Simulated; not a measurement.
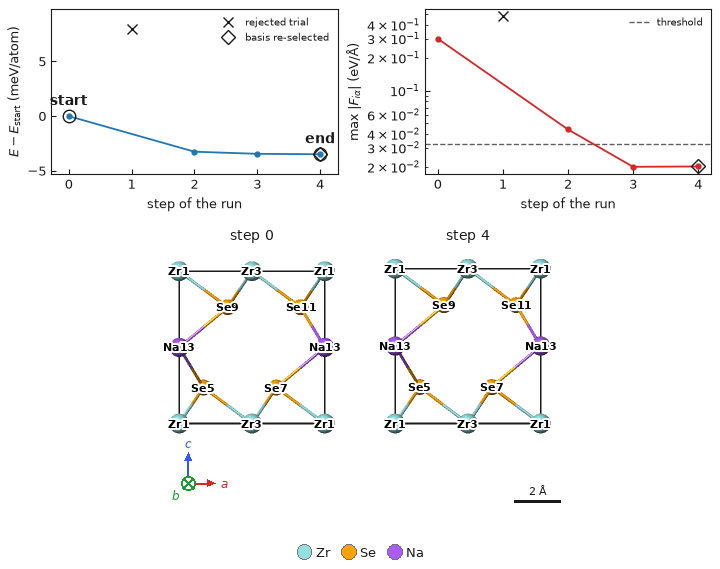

First and last geometry of a relaxation of crystalline NaZr$_{4}$Se$_{8}$ (set up in P-3m1) (coarse preliminary run), with the history of the run. The picture is a ball-and-stick view of the cell of the calculation, seen along the b axis.

Case: 1 Na put on empty site 1 of 4 host cells, relaxed.

Method: DFT PBE+D3(BJ), scalar-relativistic, plane waves, PAW.

Input file:
```yaml
crystal:
  lattice:
    - [7.4722426138, 1.0e-10, 0.0]
    - [-3.736121307, 6.4711519268, 0.0]
    - [0.0, 0.0, 6.7685264026]
  atoms:
    - { symbol: Zr, position: [0.0, 0.0, 0.0] }
    - { symbol: Zr, position: [0.0, 0.5, 0.0] }
    - { symbol: Zr, position: [0.5, 0.0, 0.0] }
    - { symbol: Zr, position: [0.5, 0.5, 0.0] }
    - { symbol: Se, position: [0.1666666667, 0.3333333333, 0.2362418223] }
    - { symbol: Se, position: [0.1666666667, 0.8333333333, 0.2362418223] }
    - { symbol: Se, position: [0.6666666667, 0.3333333333, 0.2362418223] }
    - { symbol: Se, position: [0.6666666667, 0.8333333333, 0.2362418223] }
    - { symbol: Se, position: [0.3333333333, 0.1666666667, 0.7637581779] }
    - { symbol: Se, position: [0.3333333333, 0.6666666667, 0.7637581779] }
    - { symbol: Se, position: [0.8333333333, 0.1666666667, 0.7637581779] }
    - { symbol: Se, position: [0.8333333333, 0.6666666667, 0.7637581779] }
    - { symbol: Na, position: [0.0, 0.0, 0.5000000002] }
basis:
  ecutwfc: 420
kpoints:
  mp_grid: { grid: [3, 3, 4] }
hamiltonian:
  xc: pbe
  dispersion: d3bj
scf:
  occupations: { method: gaussian, width: 0.1 }
output:
  forces: true
  stress: true
  eigenvalues: true
relax:
  adjacent_minimum: "off"
  f_tol: 0.0325
  max_steps: 70
  cell: { stress_tol: 0.24 }
```

Launched with:
```bash
dft run input.yaml --threads 2 --pin off --max-ram 5120MiB --backend cpu --events-out ev --progress --plain --runs-dir out
```

Question: What do the curves and the structures tell?

Answer: It converged. The largest moves relative to the cell, 0.028 Å, are those of Se5, Se6, Se8, Se9, Se11 and Se12. Se6 goes along [2 −2 −1]. Zr and Na stay in place. Cell: a = b 7.472 → 7.468 Å (−0.1 %), c 6.769 → 6.882 Å (+1.7 %). Volume +1.6 %. Near-neighbour distances that change, for instance: Zr1–Na13 3.384 → 3.441 Å, Se11–Na13 2.800 → 2.843 Å, Zr1–Se11 2.685 → 2.718 Å, Zr2–Se10 2.685 → 2.696 Å. The space group stays P-3m1 (No. 164). Over 2 accepted moves (4 points after the start) the energy falls by 3.5 meV per atom. The largest force component goes from 0.3 to 0.02 eV/Å. The pressure goes from 1.03 to 0.04 GPa. The line search rejected the trial step at point 1 of the run. The SCF was repeated once at an unchanged geometry on a basis and grid sized afresh for the cell, which shifted the energy by less than 0.05 meV per atom at most. The run took 52 s on 2 threads of Arm Neoverse V2 (shared host), peak memory 0.9 GiB.
